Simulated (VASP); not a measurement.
System: rocksalt GeSe, space group Fm-3m (No. 225), 2 atoms in the primitive cell, volume scaled by a factor 1.25.

```xyz
2
Lattice="0.0000 3.0253 3.0253 3.0253 0.0000 3.0253 3.0253 3.0253 0.0000" Properties=species:S:1:pos:R:3 pbc="T T T"
Se    3.0253    3.0253    3.0253
Ge    0.0000    0.0000    0.0000
```

VASP 6.6.1; PBE with D4 dispersion, VASP PAW PBE potentials, release 64 (Se, Ge_d), collinear spin, typed start, no spin-orbit coupling, 8×8×8 k mesh in the self-consistent step, 520 eV cutoff, Gaussian smearing of 0.05 eV.

Predict the main features of the density of states.

There is a gap; over the k points computed it is 0.46 eV. By projected weight, the top eV of the valence band is Se p (70 %) and Ge s (18 %); the bottom eV of the conduction band is Ge p (72 %) and Se p (13 %).

The density of states was taken on a 12×12×12 mesh with the tetrahedron method. Spin-orbit coupling is left out, which matters for Se and Ge. LDA, GGA and most meta-GGA functionals understate gaps. The usual form of GeSe is layered orthorhombic.

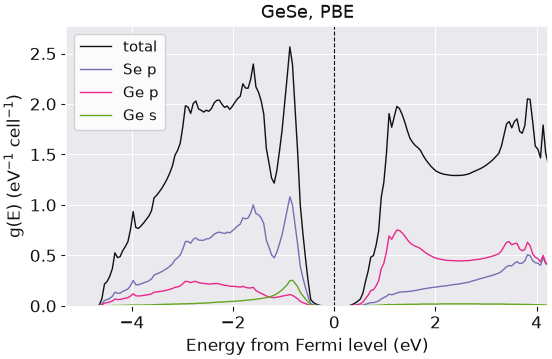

Density of states. Energies are counted from the Fermi level, put mid-gap where there is a gap. The partial curves are projected inside the PAW spheres; the rest of the total lies in parts that aren't drawn and between the spheres.

Cost: the VASP run behind this (2 atoms in its input) took 49 s of wall time on one MPI rank of Intel Xeon 6975P-C (Granite Rapids). Command: `mpirun -np 1 vasp_std > vasp.out`. The host was shared with other jobs.
